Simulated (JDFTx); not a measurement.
## Energy of TiPd along an even scaling of the cell

System: TiPd (Pm-3m, 2 atoms in the cell).
Method: Kohn-Sham DFT of a periodic cell, PBEsol, PseudoDojo-SR-PBEsol-0.4.1-standard, no spin polarisation (JDFTx 1.7.0 (patched build)).

The 7 runs differ only in the geometry, by an even scaling of the cell at fixed fractional positions. The structure derives from an entry of the Crystallography Open Database.

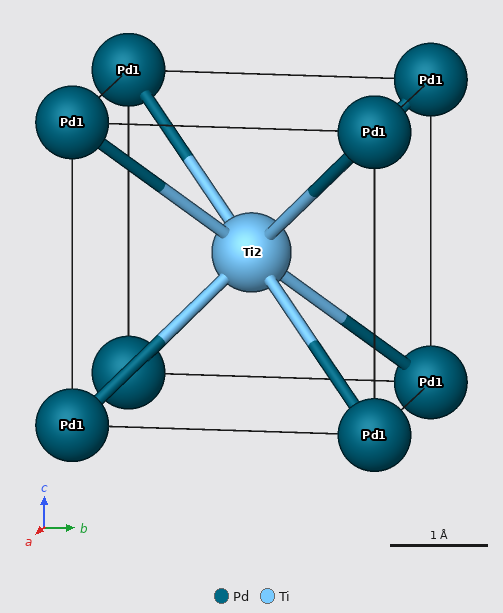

Figure 1. The structure of run 4 (ball-and-stick view of the cell of the calculation, seen slightly off an axis; atoms are numbered from 1 in the order of the input). An atom can appear more than once, as a periodic image.

### Input of run 4
```
lattice \
    6.0093290763     0.0000000000     0.0000000000 \
    0.0000000000     6.0093290763     0.0000000000 \
    0.0000000000     0.0000000000     6.0093290763
coords-type Lattice
ion Pd     0.0000000000     0.0000000000     0.0000000000 1
ion Ti     0.5000000000     0.5000000000     0.5000000000 1

ion-species pseudo/Pd.upf
ion-species pseudo/Ti.upf
elec-cutoff 42 336
elec-ex-corr gga-PBEsol
kpoint-folding 8 8 8
elec-smearing Fermi 0.0018374661
elec-n-bands 22
electronic-SCF nIterations 100 energyDiffThreshold 1e-09
electronic-minimize nIterations 30 energyDiffThreshold 1e-7
forces-output-coords Cartesian

dump-name run.$VAR
dump End Ecomponents EigStats BandEigs Kpoints Forces Stress ElecDensity Dtot KEdensity
```

Command:
```bash
jdftx -c 1 -i TiPd.in -o TiPd.out
```

Run 3 differs from it as follows:
```diff
-    6.0093290763     0.0000000000     0.0000000000 \
-    0.0000000000     6.0093290763     0.0000000000 \
-    0.0000000000     0.0000000000     6.0093290763
+    5.9689967934     0.0000000000     0.0000000000 \
+    0.0000000000     5.9689967934     0.0000000000 \
+    0.0000000000     0.0000000000     5.9689967934
```

### Results, with one run withheld

```csv
run,volume per atom (Å³),"free energy per atom, from the lowest run given (meV)",pressure (GPa)
1,15.114,2.35,3.05
2,15.436,0.00,−0.66
3,15.757,?,?
4,16.079,15.65,−6.90
5,16.400,32.19,−9.52
6,16.722,53.69,−11.86
7,17.043,79.60,−13.93
```

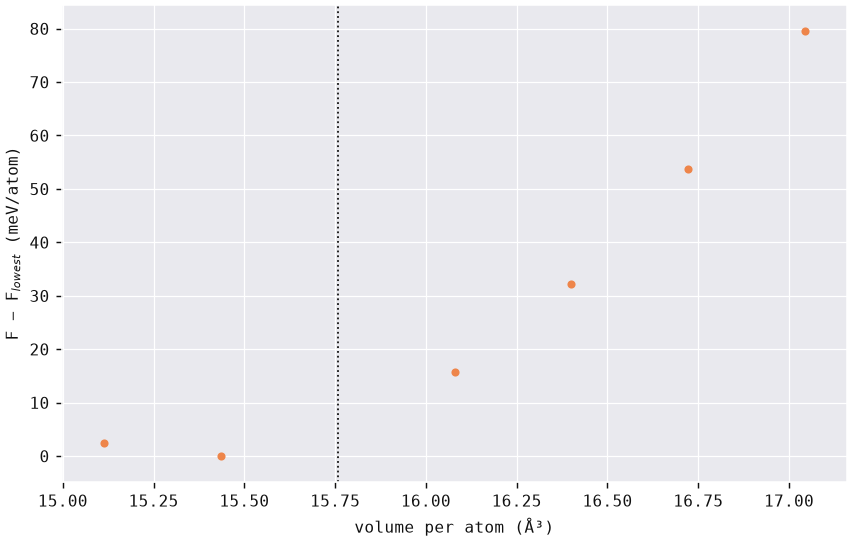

Figure 2. Free energy per atom of the runs given; the dotted line marks run 3.

Fit the runs given and predict run 3.

A cubic polynomial in V^(−2/3) (the Birch–Murnaghan form), fitted to the 6 runs given, misses them by at most 0.02 meV per atom. With x = V^(−2/3) − 0.15678 Å⁻², it reads F = 16.968 − 6890.3 x + 6.8841e+05 x² + 1.2286e+06 x³ (meV per atom). At run 3 it gives 4.68 meV per atom, and the run itself gives 4.69. The slope of the fit gives a pressure −dF/dV of −3.96 GPa there, and the run prints −3.96 GPa. The fit has its minimum at 15.377 Å³ per atom, where V d²F/dV² gives 171 GPa: the bulk modulus at this level, since symmetry fixes the shape and the positions.

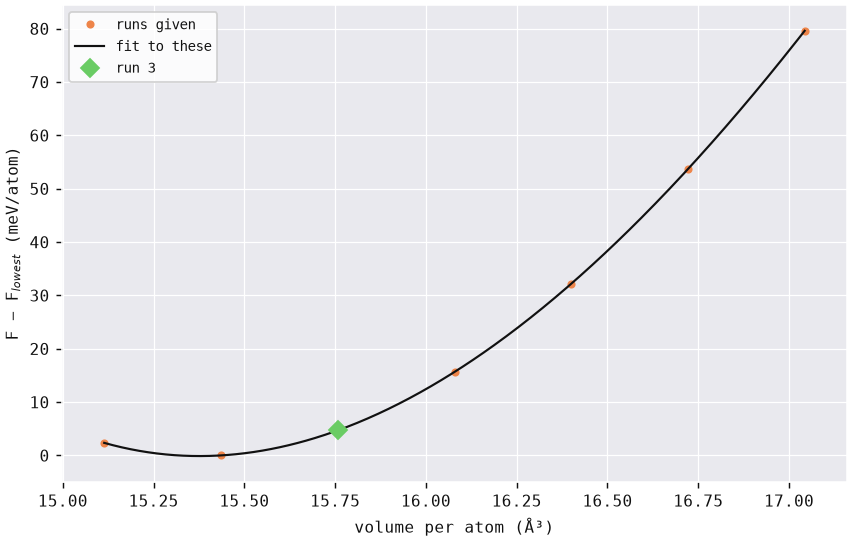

Figure 3. The fit and the withheld run.

### Some lines of the output (run 3)
```
[...]
unit cell volume = 212.669
     Etot =     -186.6801451293014225
        F =     -186.6812013926680720
	HOMO-LUMO gap: +0.001385
	Optical gap  : +0.009042 at state 26 ( [ +0.250000 +0.250000 +0.375000 ] spin 0 )
```

Time and hardware: 7 timed runs behind this (PBEsol equation of state; inputs of 2 atoms) needed 83 s to 1.8 min of wall time each (median 97 s), on one thread of Intel Xeon at 2.7 GHz. The hosts were shared with other jobs, which can slow a run.
